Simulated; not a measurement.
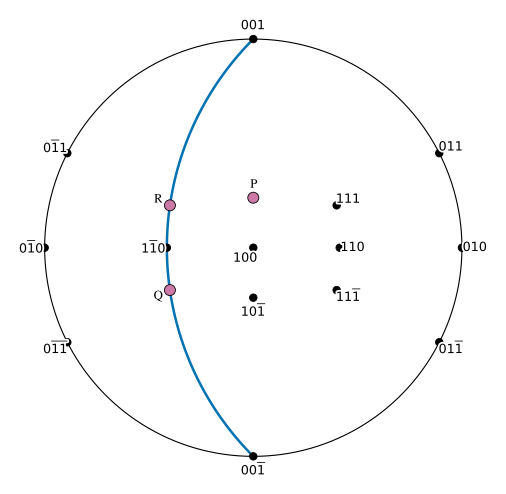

Crystal: CaMnSi, the end point of a relaxation with the program, DFT PBE, scalar-relativistic, plane waves, PAW. Stereographic projection of plane normals (upper hemisphere) centred on (1 0 0). Symmetry computed with spglib at a tolerance of 0.002 Å; standard conventional cell.

a = 3.935 Å, b = 3.935 Å, c = 7.742 Å, α = 90.00°, β = 90.00°, γ = 90.00°.

Question: Index the poles marked P, Q, R.

Answer: P is (1 0 1), 26.9° from the centre; Q is (1 −1 −1), 48.3° from the centre; R is (1 −1 1), 48.3° from the centre.

Question: Which zone does the coloured great circle trace?

Answer: The zone [1 1 0]: its poles satisfy h + k = 0.

Question: What is the angle between the normals of (0 −1 0) and (0 0 1), and what are their d_hkl = 1/|g|?

Answer: 90.0°; d = 3.935 Å and 7.742 Å.

Run time: the PBE cell relaxation behind this (6 atoms in its input) took 7.4 min on one thread of Intel Xeon Platinum 8375C (Ice Lake). The host was shared, so the time is rough. The program was a development build.
